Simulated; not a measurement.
**Molecular dynamics of NaCl**

NaCl (Pm-3m, 2 atoms in the cell), computed with DFT LDA, scalar-relativistic, plane waves, PAW, no spin polarisation.

The structure derives from a Materials Project entry. It belongs to a series of runs on one base structure; here: input drawn at random. Figures and captions count atoms from 1; the log counts them from 0 in places.

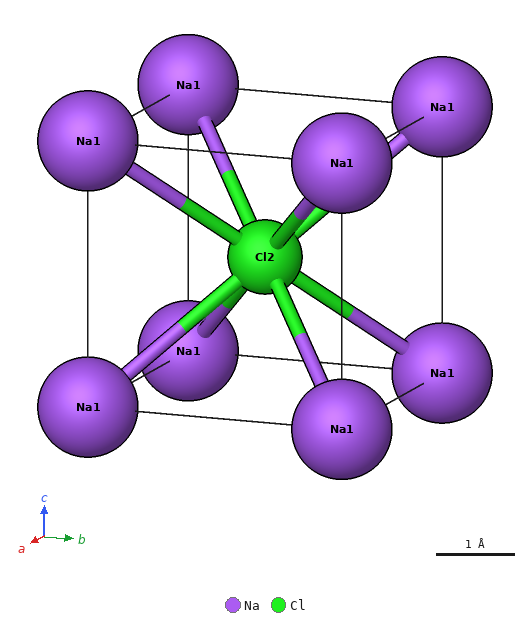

Fig. 1: The starting structure (ball-and-stick view of the cell of the calculation, seen slightly off an axis; atoms are numbered from 1 in the order of the input).

## Results in brief

| quantity | value |
| --- | --- |
| outcome | finished |
| mean temperature over the second half | 100 K |
| trajectory | 4 steps, 12 fs |
| ensemble | nvt_nose_hoover |
| temperature in the input | 100 K |
| time step | 3.0 fs |
| space group of the start (tolerance 0.01 Å) | Pm-3m (221) |
| electrons treated | 16 |
| potential energy (free energy of the electrons) (last step) | −2513.4682 eV |
| Fermi energy (last step) | 2.407 eV |
| gap on the k-point mesh (last step) | 3.36 eV |
| pressure (without the kinetic term) (last step) | 0.93 GPa |
| largest force (length of the vector) (last step) | 0.004 eV/Å |
| hardware | 1 thread of an x86-64 CPU, shared host |
| wall time | 8.7 s (CPU time 4.7 s; the host was busy) |
| peak memory | 0.28 GiB |

Warnings of the run: the SCF threshold is looser than advised for the printed stress. So short a trajectory is not equilibrated.

## The input
```yaml
crystal:
  lattice:
    - [3.50219, 0.0, 0.0]
    - [0.0, 3.50219, 0.0]
    - [0.0, 0.0, 3.50219]
  atoms:
    - { symbol: Na, position: [0.0, 0.0, 0.0] }
    - { symbol: Cl, position: [0.5, 0.5, 0.5] }
basis:
  ecutwfc: 550
kpoints:
  mp_grid: { kspacing: 0.92 }
hamiltonian:
  xc: lda
scf:
  occupations: { method: fixed }
  n_extra_bands: 1
  self_checks: high
output:
  forces: true
  stress: true
  eigenvalues: true
md:
  timestep: 3.0
  n_steps: 4
  ensemble: nvt_nose_hoover
  temperature: 100
  initial_velocities: maxwell_boltzmann
  seed: 93
```

Run as:
```bash
dft run input.yaml --threads 1 --pin off --max-ram 1331MiB --backend cpu --events-out ev --progress --plain --runs-dir out
```

## What the program printed
```
Warning: md: disabling space-group detection — thermal motion breaks the input geometry's symmetry, so no spatial operation reduces the k-mesh or symmetrises the density; time reversal is kept, so that k and −k are solved as one point where they differ and the mesh holds both, and exact exchange and, on two spinor components, a DFT+U term hold to it where the run has them: on two components no moment then forms, and a state that bears one, which a typed moment (crystal.atoms[].spin; refused beside efield: under a hybrid functional) reaches, can lie lower, under hf by electronvolts; crystal.symmetry.detect: false (a key that needs symmetry detection or time reversal refuses this as the deck is read) with time_reversal: false beside it drops time reversal too
Warning: output.stress: scf.convergence.dr2_threshold = 1e-7 eV (the SCF's general default) is looser than the 2e-10 eV advised for a printed stress (1e-10 eV for each atom of the cell: 2). What an SCF threshold leaves in a stress goes as its square root, and in the free energy as the threshold itself, and one threshold admits the most on a small cell: of the crystals measured, under no hybrid functional and no lock of the moments, on runs that ended without the residual-converged pass, on stresses that held no estimate of that error, the worst erred by over 100 MPa in a component at 1e-7 eV an atom and by under 5 at 1e-10. Set scf.convergence.dr2_threshold to 2e-10 eV or tighter. The threshold is an SCF's pass mark: one that does not reach it within its budget of iterations ends unconverged, or closes short of it on a stop that the run arms, and scf.convergence.dr2_threshold's page says what that costs each kind of run
scf.n_extra_bands = 1 over 8 filled bands (N_el = 16.0): the run solves 9 bands
Engine: dft, x86_64-unknown-linux-gnu
Pseudopotentials: kind: paw
Pseudopotential: Na, paw, valence charge 9, recommended cutoff 420 eV (normal), Na.paw
Pseudopotential: Cl, paw, valence charge 7, recommended cutoff 420 eV (normal), Cl.paw
Functional definition: SPW92
  exchange = slater_x
  correlation = pw_c
Crystal: 2 atoms, lattice volume = 42.956 Å³
Basis set: ecut = 550 eV, 1237 PW (Γ)
Bands: 9, of which v1, the nominal top of the filled ones, is band 8 counted from 1 (7 counted from 0)
Symmetry: 1 space group operations
k-points: 8
Non-local potential: Na, projectors of the file, l = 0: 3, l = 1: 2, l = 2: 1
Non-local potential: Cl, projectors of the file, l = 0: 2, l = 1: 2, l = 2: 2
PAW form: soft (Blöchl's): semilocal exchange-correlation on the pseudo side does not see the compensation charge
PAW frozen core: Na, regenerated for the run's functional, and the local potential with it (the file was generated under x = pbe(κ = 0.804, μ = 0.2195149727645171), c = pbe(β = 0.06672455060314922))
PAW frozen core: Cl, regenerated for the run's functional, and the local potential with it (the file was generated under x = pbe(κ = 0.804, μ = 0.2195149727645171), c = pbe(β = 0.06672455060314922))
PAW one-centre angular grid: Na, 110 points (default); XC on 64 Gauss nodes
PAW one-centre angular grid: Cl, 110 points (default); XC on 64 Gauss nodes
Initial density: superposition of atomic densities (neutral atoms: chi_scale 0, normalization atom), corrected by the library's trained network
Initial wavefunctions: pseudopotential atomic-orbital guess
Functional: x = slater, c = lda
SCF iter   1: F=—  HF=-2513.478772 eV  |F-HF|=—  |Δ(HF+E_count)|=         —  Δρ=7.98e-3  dr2=2.13e-2  ethr=1.77e-3  ⟨swp⟩=4.0  Hψ=364  notcnv=0
preconditioner: auto → none  [insulator: Δε(μ)=3.477 eV  Ē_g=9.785 eV  n_scr=6 (ndim 8)  ℏωp=16.0 eV  f_vac=0.012  ε∞_Penn≈3.7]
SCF iter   2: F=—  HF=-2513.468113 eV  |F-HF|=—  |Δ(HF+E_count)|=   1.07e-2  Δρ=1.50e-3  dr2=4.84e-4  ethr=1.33e-4  ⟨swp⟩=2.4  Hψ=203  notcnv=0
SCF iter   3: F=—  HF=-2513.468065 eV  |F-HF|=—  |Δ(HF+E_count)|=   4.79e-5  Δρ=6.74e-4  dr2=6.47e-5  ethr=3.03e-6  ⟨swp⟩=2.1  Hψ=109  notcnv=0
SCF iter   4: F=—  HF=-2513.468077 eV  |F-HF|=—  |Δ(HF+E_count)|=   1.23e-5  Δρ=2.18e-4  dr2=7.78e-6  ethr=4.04e-7  ⟨swp⟩=1.0  Hψ=72  notcnv=0
SCF iter   5: F=—  HF=-2513.468079 eV  |F-HF|=—  |Δ(HF+E_count)|=   1.99e-6  Δρ=2.56e-5  dr2=1.17e-7  ethr=4.87e-8  ⟨swp⟩=2.0  Hψ=112  notcnv=0
SCF iter   6: F=-2513.468079 eV  HF=-2513.468079 eV  |F-HF|=4.47e-10  |Δ(HF+E_count)|=   1.01e-7  Δρ=2.38e-6  dr2=1.34e-9  ethr=6.25e-10  ⟨swp⟩=4.5  Hψ=326  notcnv=0
SCF 1 converged in 6 iterations: F = -2513.468079 eV  dr2 = 1.34e-9
  greatest PAW one-centre occupation: 0.999 electrons in one spin orbital (limit 2), on the Na atom at site 0 (counted from 0), in its partial waves of l = 0
md step     0: t =     0.00 fs  T =   100.0 K  F+E_penalty+E_count = -2513.46807930 eV  E_kin = 0.012926 eV  conserved = -2513.45515330 eV  P_inst = 0.9792 GPa  (6 SCF iters)
Initial density: handed on by an earlier stage of this run
Initial wavefunctions: those handed on with the density
iter 1 solved again at ethr=1.34e-6 eV; its pass at ethr=3.10e-3 eV (dr2=2.14e-4 eV) is discarded
SCF iter   1: F=—  HF=-2513.468194 eV  |F-HF|=—  |Δ(HF+E_count)|=         —  Δρ=8.35e-4  dr2=2.18e-4  ethr=1.34e-6  ⟨swp⟩=1.9  Hψ=439  notcnv=0
preconditioner: auto → none  [insulator: Δε(μ)=3.359 eV  Ē_g=9.671 eV  n_scr=6 (ndim 8)  ℏωp=16.0 eV  f_vac=0.020  ε∞_Penn≈3.7]
SCF iter   2: F=—  HF=-2513.468099 eV  |F-HF|=—  |Δ(HF+E_count)|=   9.53e-5  Δρ=3.59e-4  dr2=3.28e-5  ethr=1.34e-6  ⟨swp⟩=2.5  Hψ=132  notcnv=0
SCF iter   3: F=—  HF=-2513.468086 eV  |F-HF|=—  |Δ(HF+E_count)|=   1.26e-5  Δρ=5.09e-5  dr2=7.12e-7  ethr=2.05e-7  ⟨swp⟩=2.0  Hψ=96  notcnv=0
SCF iter   4: F=-2513.468086 eV  HF=-2513.468086 eV  |F-HF|=1.33e-8  |Δ(HF+E_count)|=   1.77e-7  Δρ=1.29e-5  dr2=1.57e-8  ethr=6.25e-10  ⟨swp⟩=4.9  Hψ=376  notcnv=0
SCF 2 converged in 4 iterations: F = -2513.468086 eV  dr2 = 1.57e-8
md step     1: t =     3.00 fs  T =   100.0 K  F+E_penalty+E_count = -2513.46808588 eV  E_kin = 0.012932 eV  conserved = -2513.45515370 eV  P_inst = 0.9802 GPa  (4 SCF iters)
iter 1 solved again at ethr=1.33e-6 eV; its pass at ethr=3.10e-3 eV (dr2=2.13e-4 eV) is discarded
SCF iter   1: F=—  HF=-2513.468225 eV  |F-HF|=—  |Δ(HF+E_count)|=         —  Δρ=8.39e-4  dr2=2.18e-4  ethr=1.33e-6  ⟨swp⟩=1.9  Hψ=439  notcnv=0
preconditioner: auto → none  [insulator: Δε(μ)=3.359 eV  Ē_g=9.672 eV  n_scr=6 (ndim 8)  ℏωp=16.0 eV  f_vac=0.020  ε∞_Penn≈3.7]
SCF iter   2: F=—  HF=-2513.468130 eV  |F-HF|=—  |Δ(HF+E_count)|=   9.50e-5  Δρ=3.62e-4  dr2=3.29e-5  ethr=1.33e-6  ⟨swp⟩=2.5  Hψ=132  notcnv=0
SCF iter   3: F=—  HF=-2513.468106 eV  |F-HF|=—  |Δ(HF+E_count)|=   2.45e-5  Δρ=5.13e-5  dr2=7.12e-7  ethr=2.06e-7  ⟨swp⟩=2.0  Hψ=96  notcnv=0
SCF iter   4: F=-2513.468105 eV  HF=-2513.468105 eV  |F-HF|=1.44e-8  |Δ(HF+E_count)|=   1.69e-7  Δρ=1.32e-5  dr2=1.61e-8  ethr=6.25e-10  ⟨swp⟩=4.9  Hψ=376  notcnv=0
SCF 3 converged in 4 iterations: F = -2513.468105 eV  dr2 = 1.61e-8
md step     2: t =     6.00 fs  T =   100.2 K  F+E_penalty+E_count = -2513.46810545 eV  E_kin = 0.012951 eV  conserved = -2513.45515455 eV  P_inst = 0.9834 GPa  (4 SCF iters)
iter 1 solved again at ethr=1.33e-6 eV; its pass at ethr=3.10e-3 eV (dr2=2.14e-4 eV) is discarded
SCF iter   1: F=—  HF=-2513.468233 eV  |F-HF|=—  |Δ(HF+E_count)|=         —  Δρ=8.40e-4  dr2=2.18e-4  ethr=1.33e-6  ⟨swp⟩=1.9  Hψ=439  notcnv=0
SCF iter   2: F=—  HF=-2513.468138 eV  |F-HF|=—  |Δ(HF+E_count)|=   9.48e-5  Δρ=3.62e-4  dr2=3.29e-5  ethr=1.33e-6  ⟨swp⟩=2.5  Hψ=132  notcnv=0
SCF iter   3: F=—  HF=-2513.468138 eV  |F-HF|=—  |Δ(HF+E_count)|=   7.41e-7  Δρ=5.12e-5  dr2=7.09e-7  ethr=2.06e-7  ⟨swp⟩=2.0  Hψ=96  notcnv=0
SCF iter   4: F=-2513.468138 eV  HF=-2513.468138 eV  |F-HF|=1.45e-8  |Δ(HF+E_count)|=   1.67e-7  Δρ=1.32e-5  dr2=1.61e-8  ethr=6.25e-10  ⟨swp⟩=4.9  Hψ=376  notcnv=0
SCF 4 converged in 4 iterations: F = -2513.468138 eV  dr2 = 1.61e-8
md step     3: t =     9.00 fs  T =   100.4 K  F+E_penalty+E_count = -2513.46813753 eV  E_kin = 0.012982 eV  conserved = -2513.45515544 eV  P_inst = 0.9888 GPa  (4 SCF iters)
iter 1 solved again at ethr=1.34e-6 eV; its pass at ethr=3.10e-3 eV (dr2=2.14e-4 eV) is discarded
SCF iter   1: F=—  HF=-2513.468293 eV  |F-HF|=—  |Δ(HF+E_count)|=         —  Δρ=8.41e-4  dr2=2.19e-4  ethr=1.34e-6  ⟨swp⟩=1.9  Hψ=439  notcnv=0
preconditioner: auto → none  [insulator: Δε(μ)=3.360 eV  Ē_g=9.673 eV  n_scr=6 (ndim 8)  ℏωp=16.0 eV  f_vac=0.020  ε∞_Penn≈3.7]
SCF iter   2: F=—  HF=-2513.468198 eV  |F-HF|=—  |Δ(HF+E_count)|=   9.51e-5  Δρ=3.63e-4  dr2=3.30e-5  ethr=1.34e-6  ⟨swp⟩=2.5  Hψ=132  notcnv=0
SCF iter   3: F=—  HF=-2513.468181 eV  |F-HF|=—  |Δ(HF+E_count)|=   1.69e-5  Δρ=5.13e-5  dr2=7.12e-7  ethr=2.06e-7  ⟨swp⟩=2.0  Hψ=96  notcnv=0
SCF iter   4: F=-2513.468181 eV  HF=-2513.468181 eV  |F-HF|=1.45e-8  |Δ(HF+E_count)|=   1.67e-7  Δρ=1.33e-5  dr2=1.62e-8  ethr=6.25e-10  ⟨swp⟩=5.0  Hψ=396  notcnv=0
SCF 5 converged in 4 iterations: F = -2513.468181 eV  dr2 = 1.62e-8
md step     4: t =    12.00 fs  T =   100.8 K  F+E_penalty+E_count = -2513.46818131 eV  E_kin = 0.013025 eV  conserved = -2513.45515637 eV  P_inst = 0.9963 GPa  (4 SCF iters)
```

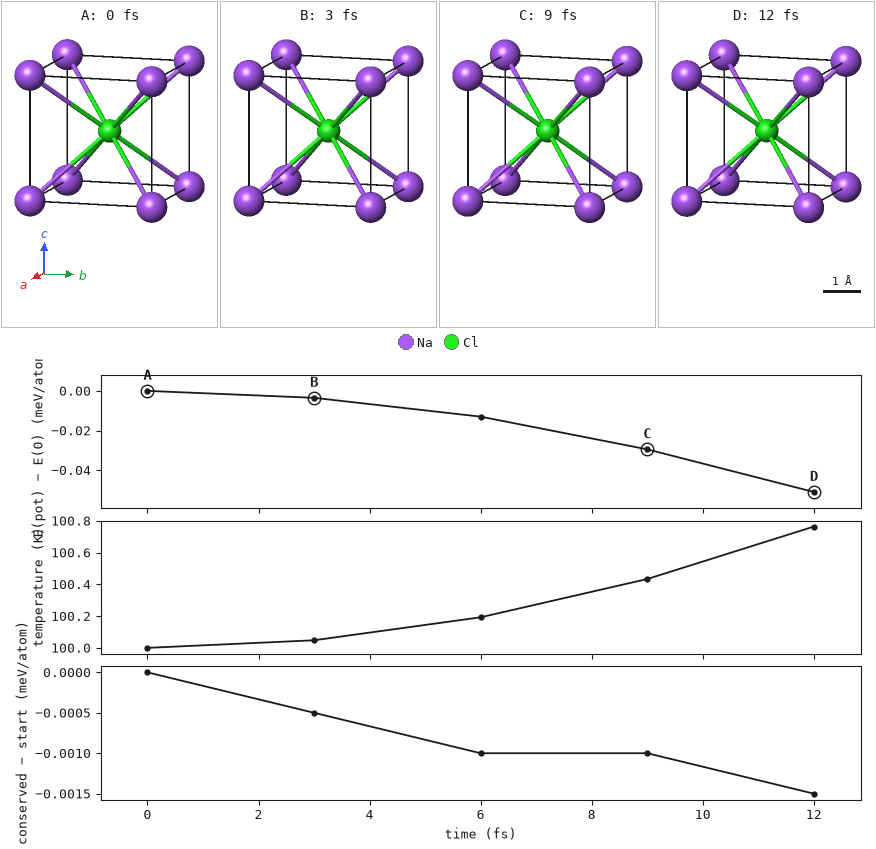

Fig. 2: Frames of the molecular dynamics (ball-and-stick, simulation cell, seen slightly off an axis) above the curves, on which the letters mark them. The trajectory kept here has 5 frames over 12 fs. The temperature starts at 100 K, ranges from 100 to 101 K and averages 100 K over the second half. The potential energy ends 0.1 meV/atom below its first value. The conserved quantity stays within 0.0015 meV/atom. With the common drift removed, the root-mean-square displacement is 0.03 Å.

```
SCF converged after 4 iterations
Free energy (F): -2513.468181 eV
Harris-Foulkes:  -2513.468181 eV  (|F-HF|=1.45e-8)
Internal energy: -2513.468181 eV  (E = F + TS)
E sigma→0 (E₀):  -2513.468181 eV
Fermi energy:    2.407401 eV
--- Per-component energies (eV) ---
  E_band       = -230.332941
  E_kinetic    = 284.120702
  E_local      = -1477.367529  (includes V_loc(G=0)·N_el)
  E_nonlocal   = 146.696582
  E_hartree    = 513.559535
  E_xc         = -144.685546
  E_vxc        = -171.930888  (∫ρ·V_xc dr)
  E_paw        = -870.229582  (= ΣΔE_a)
  E_vpaw       = -38.970914  (= ΣTr[D̂ρ^β])
  E_aug_tail   = 0.000019  (compensation charges beyond the density's cutoff)
  E_ewald      = -965.893743
  E_core_change = 0.331382  (= ΣΔE_core)
  E_smearing   = -0.000000  (= −TS)
  E_closure    = -0.000000  (closes the sum)
  Σ components = -2513.468181   (vs F -2513.468181, Δ=0.00e0)
--- Forces (eV/Å), atoms counted from 1 ---
  atom   1  Na    -0.00285552    -0.00153665    -0.00192349
  atom   2  Cl     0.00291913     0.00157351     0.00196839
  max |Σ_I F_I| component: 6.36e-5 eV/Å
--- Stress (GPa, compression-positive) ---
        0.934161       0.009895       0.012255
        0.009895       0.929745       0.006878
        0.012255       0.006878       0.930818
  P = ⅓ Tr σ = 0.9316 GPa (9.316 kbar)
--- Band table (eV; the first three rows and the last of 8) ---
  k-point 0: bands = ["-47.5902", "-20.0739", "-20.0738", "-20.0738", "-10.9181", "1.8769", "1.8770", "1.8773", "5.7671"]
  k-point 1: bands = ["-47.5885", "-20.1157", "-20.0701", "-20.0700", "-10.5365", "-0.7480", "2.1308", "2.1316", "8.7171"]
  k-point 2: bands = ["-47.5885", "-20.1157", "-20.0701", "-20.0700", "-10.5365", "-0.7481", "2.1308", "2.1316", "8.7170"]
  k-point 7: bands = ["-47.5853", "-20.1015", "-20.1014", "-20.1014", "-9.9638", "0.4561", "0.4563", "0.4567", "8.9012"]
--- MD trajectory: 4 steps, t = 0.0 → 12.0 fs ---
  final state: T = 100.8 K   F+E_penalty+E_count = -2513.46818131 eV   E_kin = 0.013025 eV
  conserved energy: peak-to-peak 3.067e-6 eV (1.534e-6 eV/atom) over 12.0 fs
```

## File md.tsv
```
# step	time_fs	lagrangian_ev	e_kin_ev	conserved_ev	temperature_k	n_scf	instantaneous_pressure_gpa	pulay_correction_pressure_gpa	volume_ang3	basis_selection	selection_volumetric_strain	selection_max_deviatoric_strain	pulay_correction_read	pulay_correction_kernel_widenings	a_ang	b_ang	c_ang	alpha_deg	beta_deg	gamma_deg	quantum_kinetic_energy_ev	gyration_radius_ang	target_temperature_k	e_deformation_potential
0	0.000000	-2.5134680793e3	1.2925999893e-2	-2.5134551533e3	100.0000	6	9.7916788043e-1	3.6503090075e-3	nan	nan	nan	nan	nan	nan	nan	nan	nan	nan	nan	nan	nan	nan	nan	0.0000000000e0
1	3.000000	-2.5134680859e3	1.2932173372e-2	-2.5134551537e3	100.0478	4	9.8021547545e-1	3.6505507258e-3	nan	nan	nan	nan	nan	nan	nan	nan	nan	nan	nan	nan	nan	nan	nan	0.0000000000e0
2	6.000000	-2.5134681054e3	1.2950885321e-2	-2.5134551545e3	100.1925	4	9.8343329049e-1	3.6511456736e-3	nan	nan	nan	nan	nan	nan	nan	nan	nan	nan	nan	nan	nan	nan	nan	0.0000000000e0
3	9.000000	-2.5134681375e3	1.2982010733e-2	-2.5134551554e3	100.4333	4	9.8880699493e-1	3.6521272902e-3	nan	nan	nan	nan	nan	nan	nan	nan	nan	nan	nan	nan	nan	nan	nan	0.0000000000e0
4	12.000000	-2.5134681813e3	1.3024694768e-2	-2.5134551564e3	100.7635	4	9.9634855748e-1	3.6534817050e-3	nan	nan	nan	nan	nan	nan	nan	nan	nan	nan	nan	nan	nan	nan	nan	0.0000000000e0
```

## Trajectory as extended XYZ (Å, eV, eV/Å), 5 frames, from step=0 to step=4
```
2
Lattice="3.5022 0.0000 0.0000 0.0000 3.5022 0.0000 0.0000 0.0000 3.5022" Properties=species:S:1:pos:R:3:forces:R:3 step=0 time_fs=0.0 energy=-2513.46808 temperature=100.0 pressure_GPa=0.98
Na    0.0000    0.0000    0.0000    0.0000   0.0000   0.0000
Cl    1.7511    1.7511    1.7511    0.0000   0.0000   0.0000
2
Lattice="3.5022 0.0000 0.0000 0.0000 3.5022 0.0000 0.0000 0.0000 3.5022" Properties=species:S:1:pos:R:3:forces:R:3 step=1 time_fs=3.0 energy=-2513.46809 temperature=100.0 pressure_GPa=0.98
Na   -0.0057   -0.0032   -0.0040   -0.0007  -0.0004  -0.0005
Cl    1.7548    1.7532    1.7537    0.0008   0.0004   0.0005
2
Lattice="3.5022 0.0000 0.0000 0.0000 3.5022 0.0000 0.0000 0.0000 3.5022" Properties=species:S:1:pos:R:3:forces:R:3 step=2 time_fs=6.0 energy=-2513.46810 temperature=100.2 pressure_GPa=0.98
Na   -0.0115   -0.0064   -0.0080   -0.0015  -0.0008  -0.0010
Cl    1.7586    1.7553    1.7563    0.0015   0.0008   0.0010
2
Lattice="3.5022 0.0000 0.0000 0.0000 3.5022 0.0000 0.0000 0.0000 3.5022" Properties=species:S:1:pos:R:3:forces:R:3 step=3 time_fs=9.0 energy=-2513.46814 temperature=100.4 pressure_GPa=0.99
Na   -0.0173   -0.0096   -0.0120   -0.0022  -0.0012  -0.0015
Cl    1.7623    1.7573    1.7588    0.0022   0.0012   0.0015
2
Lattice="3.5022 0.0000 0.0000 0.0000 3.5022 0.0000 0.0000 0.0000 3.5022" Properties=species:S:1:pos:R:3:forces:R:3 step=4 time_fs=12.0 energy=-2513.46818 temperature=100.8 pressure_GPa=1.00
Na   -0.0230   -0.0129   -0.0159   -0.0029  -0.0015  -0.0019
Cl    1.7660    1.7594    1.7614    0.0029   0.0016   0.0020
```
